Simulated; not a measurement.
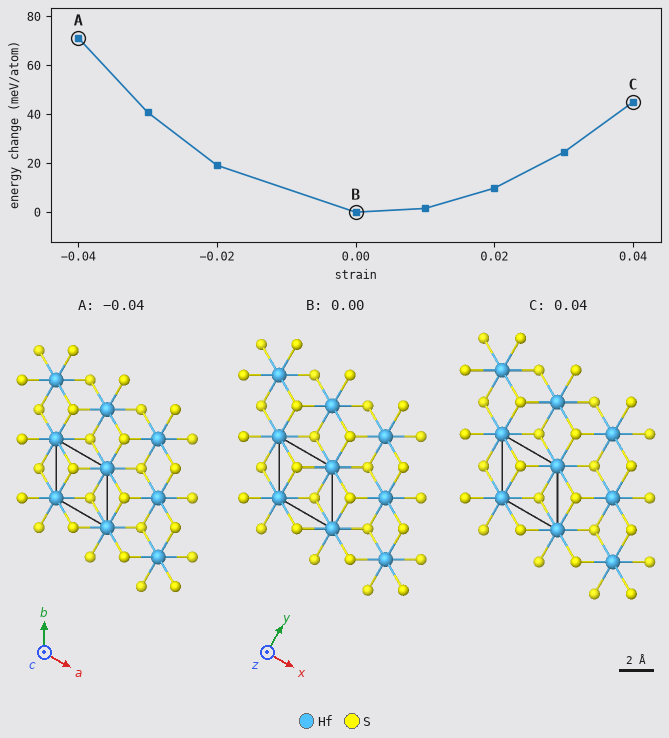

Solid HfS2 (P-3m1): the cell is strained equally along x and y, with the atoms kept at their fractional coordinates. x, y and z are the Cartesian axes of the input. The lettered frames are marked on the plot. Style: ball-and-stick. Shown: the cell of the calculation, repeated 2 × 2 × 1 with one cell outlined, along the c axis.

Level of theory: DFT r2SCAN, scalar-relativistic, plane waves, PAW. (plane-wave cutoff 500 eV; k-point mesh 9 × 9 × 6; occupations gaussian; smearing width 0.05 eV; no spin polarisation). Energies (free energies at the smearing named) are counted from the cell as listed in its source, which wasn't relaxed.

Read off the main features of the energy profile.

Answer. Of the computed points the lowest is at the strain 0.00, 0.0 meV/atom. The end points stand at 71.2 meV/atom (−0.04) and 45.0 meV/atom (0.04). The unrelaxed reference is under a pressure of 0.7 GPa, which tilts the curve. The distortion keeps the space group P-3m1. At the strain −0.04 the cell of the drawing goes a 3.640 → 3.494 Å, b 3.640 → 3.494 Å.

Time and hardware: 8 of the runs behind this (r2SCAN single point; inputs of 3 atoms) needed 13 to 15 s of wall time each (median 14 s), on one thread (processor not recorded). The program was a development build.
